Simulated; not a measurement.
## TiCo2: geometry relaxation (part 1 of 4)

The run: geometry relaxation of TiCo2 (6 atoms in the cell). Method and program: DFT r2SCAN, scalar-relativistic, plane waves, PAW, spin-polarised.

The structure derives from an entry of the Crystallography Open Database. Figures and captions count atoms from 1; the log counts them from 0 in places.

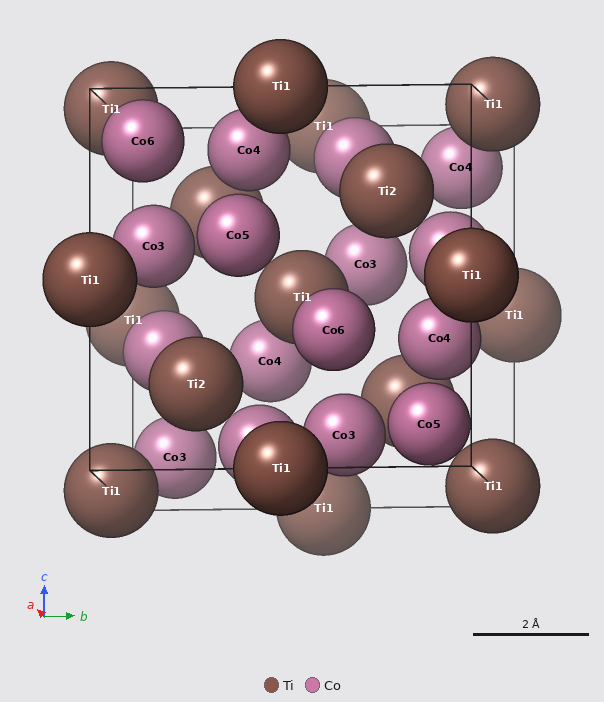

Figure 1. The input geometry (spheres-only view of the cell 4 times as large as that of the calculation, set on its symmetry axes, seen at an oblique angle; atoms are numbered from 1 in the order of the input). An atom can appear more than once, as a periodic image.

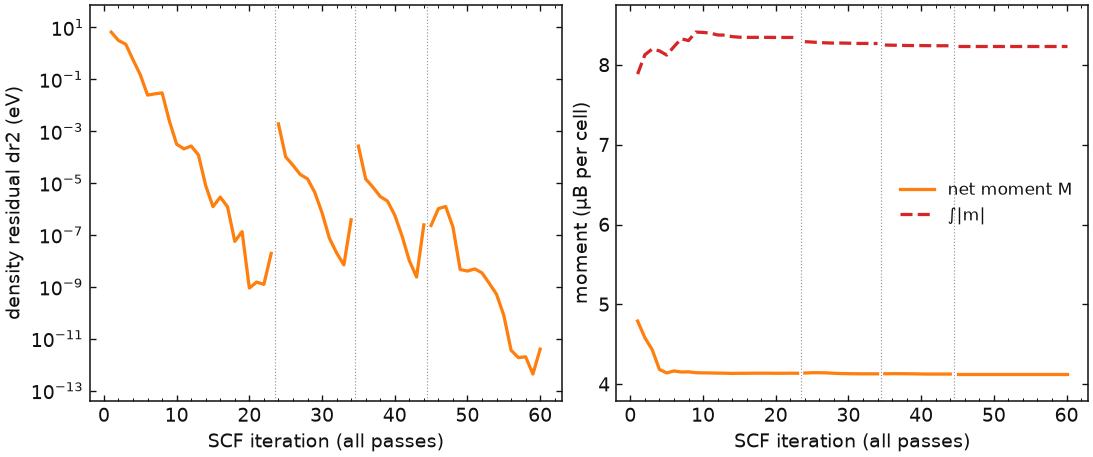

Figure 2. Convergence of the self-consistent field: density residual dr2 and magnetic moment against the SCF iteration. The dotted lines part the SCF passes of the relaxation: geometry steps, rejected trials and re-solves on a re-selected basis. The passes take 23, 11, 10 and 16 iterations. The net moment goes from 4.8 to 4.1 μB per cell.

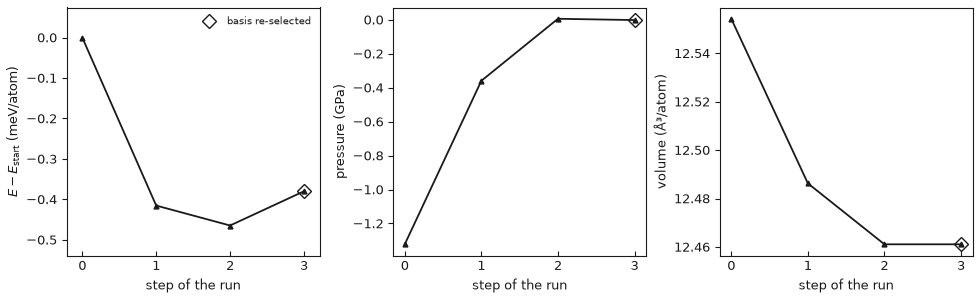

Figure 3. Progress of the relaxation, step by step (the first geometry is step 0 here and step 1 in the log). The energy falls by 0.5 meV per atom in 2 geometry steps. All forces vanish by symmetry, so only the cell relaxes. Pressure: −1.32 GPa at the start and 0.00 GPa at the end. No atom moves by more than 0.005 Å relative to the cell. The volume changes by −0.7 %, with a = b = c 6.704 → 6.687 Å (−0.2 %). Among the contacts that change: Ti1–Ti2 2.903 → 2.896 Å, Ti1–Co3 2.779 → 2.772 Å, Co3–Co4 2.370 → 2.364 Å. The space group stays Fd-3m (No. 227). A last SCF at the same geometry on a re-selected plane-wave basis shifts the energy by +0.1 meV per atom. (Atoms are counted from 1 in the order of the input.)

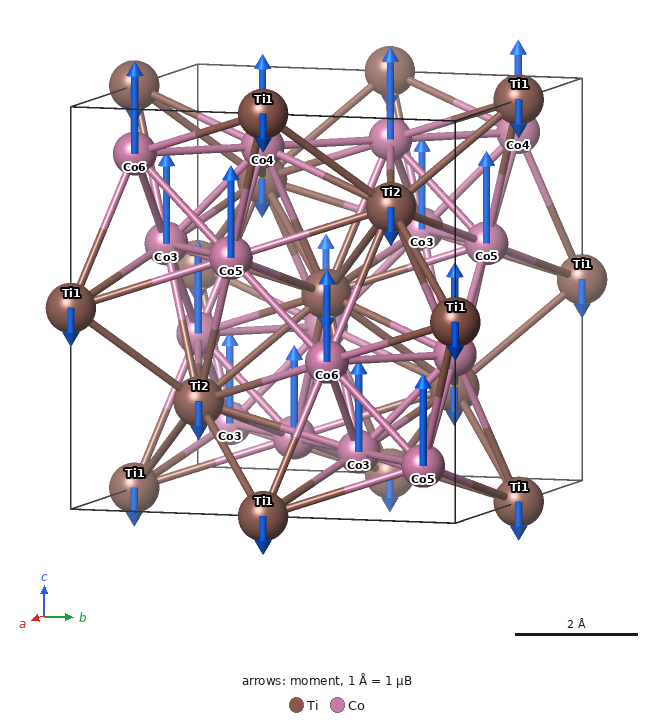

Figure 4. Magnetic moments of the sites as blue arrows (ball-and-stick view of the cell 4 times as large as that of the calculation, set on its symmetry axes, seen slightly off an axis; atoms are numbered from 1 in the order of the input); small moments hardly show. The run is collinear, so the axis drawn is arbitrary. Site moments: all 4 Co atoms (1.54 μB); Ti1, Ti2 (−0.65 μB). They are counted near the atoms and needn't add up to the moment of the cell.

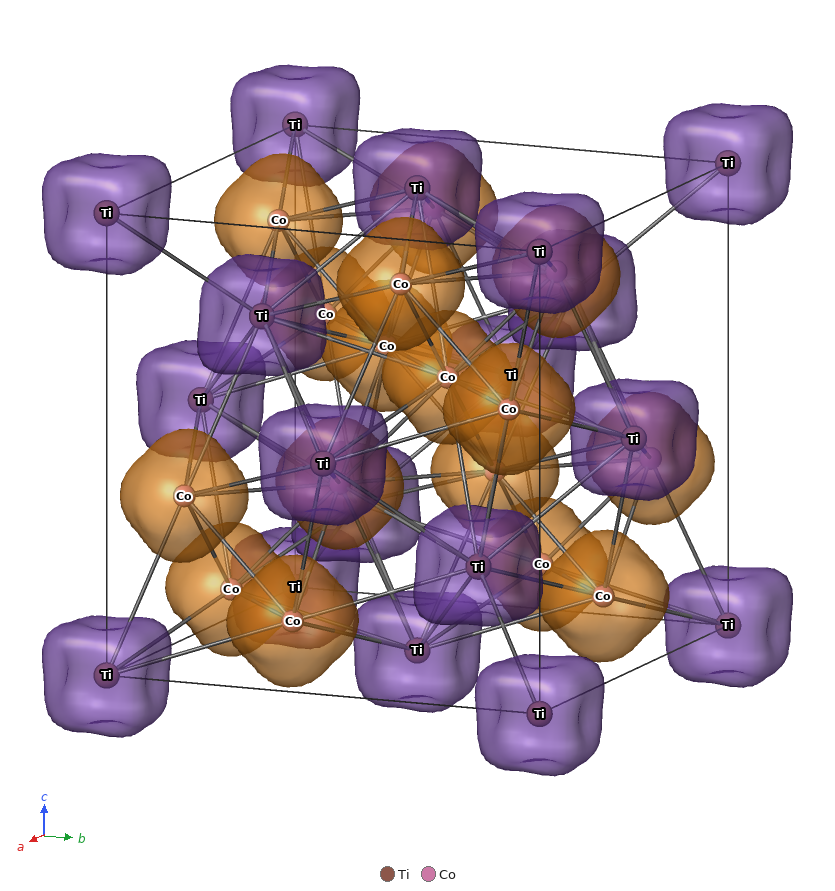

Figure 5. Isosurfaces of the magnetisation density (up minus down) at +0.06 (orange) and −0.06 e/Å³ (purple), seen slightly off an axis. Sticks mark near contacts. The outline is the cell set on symmetry axes of the magnetic structure. The largest spin moments sit on Ti: −0.6 μB (×8); Co: +1.5 μB (×16) in one cell of 24 atoms: ferrimagnetic. The cell of the calculation (6 atoms) carries 4.1 μB net. The plotted fields are those of the smooth pseudo-waves, so they aren't physical inside the PAW spheres.

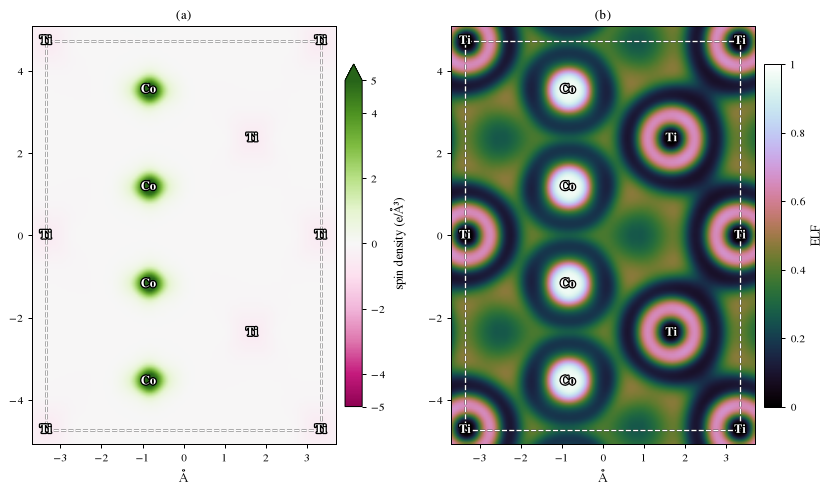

Figure 6. (a) spin density; (b) ELF on the (110) plane of the conventional cell of the magnetic structure. Atoms in the plane: Ti and Co. Co–Co (2.36 Å): the ELF is about 0.25 at the midpoint (no shared electron pair). Ti–Co (2.77 Å): the ELF is about 0.30 at the midpoint (no shared electron pair). Ti–Ti (2.90 Å): the ELF is about 0.15 at the midpoint (no localised pair between them). The strong features right at Ti and Co lie inside the PAW spheres (semicore, d or f shells) and say nothing about bonding. The largest spin moments sit on Ti: −0.6 μB (×8); Co: +1.5 μB (×16) in one cell of 24 atoms: ferrimagnetic. The cell of the calculation (6 atoms) carries 4.1 μB net.

The input that produced these results follows, with the program's output.

## Input
```yaml
crystal:
  lattice:
    - [0.0, 3.352, 3.352]
    - [3.352, 0.0, 3.352]
    - [3.352, 3.352, 0.0]
  atoms:
    - { symbol: Ti, position: [0.5, 0.5, 0.5], spin: -0.75 }
    - { symbol: Ti, position: [0.75, 0.75, 0.75], spin: -0.75 }
    - { symbol: Co, position: [0.125, 0.125, 0.125], spin: 1.7 }
    - { symbol: Co, position: [0.625, 0.125, 0.125], spin: 1.7 }
    - { symbol: Co, position: [0.125, 0.125, 0.625], spin: 1.7 }
    - { symbol: Co, position: [0.125, 0.625, 0.125], spin: 1.7 }
basis:
  ecutwfc: 500
kpoints:
  mp_grid: { grid: [10, 10, 10] }
hamiltonian:
  xc: r2scan
scf:
  occupations: { method: gaussian, width: 0.1 }
output:
  forces: true
  stress: true
  eigenvalues: true
  populations: true
  write_density: true
  write_potential: true
  elf: true
  volumetric_format: npy
magnetization:
  spin_polarized: true
relax:
  adjacent_minimum: "off"
  f_tol: 0.005
  max_steps: 80
  cell: { stress_tol: 0.05 }
```

Command:
```bash
dft run input.yaml --threads 1 --pin off --max-ram 2560MiB --backend cpu --events-out ev --progress --plain --runs-dir out
```

## Log
```
Engine: dft, x86_64-unknown-linux-gnu
Pseudopotentials: kind: paw
Pseudopotential: Ti, paw, valence charge 12, recommended cutoff 500 eV (meta_gga), Ti.paw
Pseudopotential: Co, paw, valence charge 17, recommended cutoff 500 eV (meta_gga), Co.paw
Functional definition: r2SCAN
  parameter k0 = 0.174
  parameter k1 = 0.065
  parameter a1 = 4.9479
  exchange = r2scan_x(k0 = k0, k1 = k1, a1 = a1)
  correlation = r2scan_c
Crystal: 6 atoms, lattice volume = 75.326 Å³
Basis set: ecut = 500 eV, 1917 PW (Γ), exchange–correlation on 144×144×144 points (64 copies of the dense FFT grid, shifted against one another)
Bands: 61, of which v1, the nominal top of the filled ones, is band 46 counted from 1 (45 counted from 0)
Symmetry: 48 space group operations
Space group: Fd-3m (ITA 227), of the structure as read, at distance tolerance 4.2e-5 Å
Magnetic group: BNS 227.128 (UNI 1630), of the structure as read, at distance tolerance 4.2e-5 Å
k-points: 47 of 1000
Non-local potential: Ti, projectors of the file, l = 0: 3, l = 1: 2, l = 2: 3, l = 3: 1
Non-local potential: Co, projectors of the file, l = 0: 3, l = 1: 2, l = 2: 3, l = 3: 1
PAW form: soft (Blöchl's): semilocal exchange-correlation on the pseudo side does not see the compensation charge
PAW frozen core: Ti, regenerated for the run's functional (the file was generated under x = pbe(κ = 0.804, μ = 0.2195149727645171), c = pbe(β = 0.06672455060314922))
PAW frozen core: Co, regenerated for the run's functional (the file was generated under x = pbe(κ = 0.804, μ = 0.2195149727645171), c = pbe(β = 0.06672455060314922))
PAW one-centre angular grid: Ti, 590 points (default); XC on 160 Gauss nodes
PAW one-centre angular grid: Co, 590 points (default); XC on 160 Gauss nodes
Initial density: superposition of atomic densities (chi_scale 0.1, normalization cell)
Starting moments: Σ|m| = 8.3 μB on 6 of 6 sites
Initial wavefunctions: pseudopotential atomic-orbital guess
Functional: x = r2scan, c = r2scan; τ floored in thin density (d = 2e-4 eV/Å³)
```

Time and hardware: a run of the r2SCAN cell relaxation behind this (6 atoms in its input) took 8.3 min (wall time) on one thread of AMD EPYC 7R43 (Zen 3), with a peak memory of 0.93 GiB. The host was shared with other jobs. The program was a development build.
